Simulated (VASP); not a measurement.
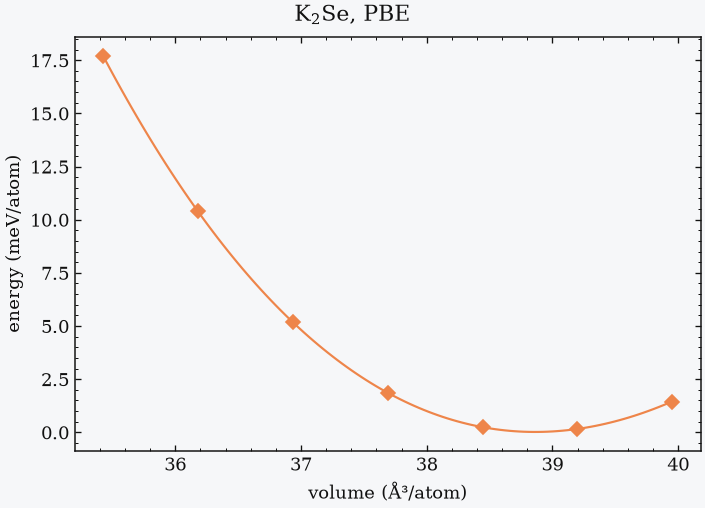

Plotted: energy against volume for K₂Se, space group Fm-3m (No. 225).

The given structure:
```yaml
crystal:
  lattice:
    - [0.00000, 3.83800, 3.83800]
    - [3.83800, 0.00000, 3.83800]
    - [3.83800, 3.83800, 0.00000]
  atoms:
    - { symbol: Se, position: [0.00000, 0.00000, 0.00000] }
    - { symbol: K, position: [0.75000, 0.75000, 0.75000] }
    - { symbol: K, position: [0.25000, 0.25000, 0.25000] }
```

Method: plane-wave DFT, no spin polarisation; energies at scaled volumes of the given cell, shape and fractions fixed, counted from the fit's minimum, third-order Birch-Murnaghan fit (VASP 6.6.1). Level: PBE.

k mesh 6×6×6; occupations Fermi–Dirac; smearing width 0.05 eV; potentials VASP PAW PBE potentials, recommended; wave cutoff 520 eV.

This calculation gives: equilibrium volume 38.86 Å³/atom and bulk modulus 15.8 GPa.

Now K is replaced by Cu on all its sites, which gives Cu₂Se in the same structure. The second calculation uses k mesh 8×8×8. Predict the effect.

The equilibrium volume falls from 38.86 to 16.61 Å³/atom (−57 %) and the bulk modulus rises from 15.8 to 81.7 GPa (+417 %).

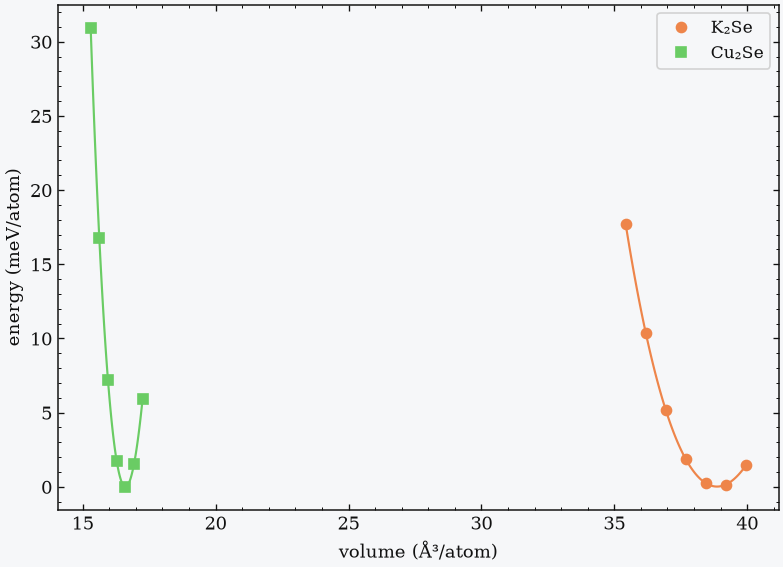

The two results together.

V0 and the bulk modulus come from third-order Birch–Murnaghan fits.

Wall-clock times with 3 atoms in the input: PBE equation of state (14 runs), 40 s to 9.6 min each; PBE single point (2 runs), 70 to 83 s each. They ran on one MPI rank of AMD EPYC 7R13 (Zen 3) or AMD EPYC 7R43 (Zen 3). Launch command: `mpirun -np 1 vasp_std > vasp.out`. Each time covers all that its run computed. The hosts were shared with other jobs, which can slow a run.
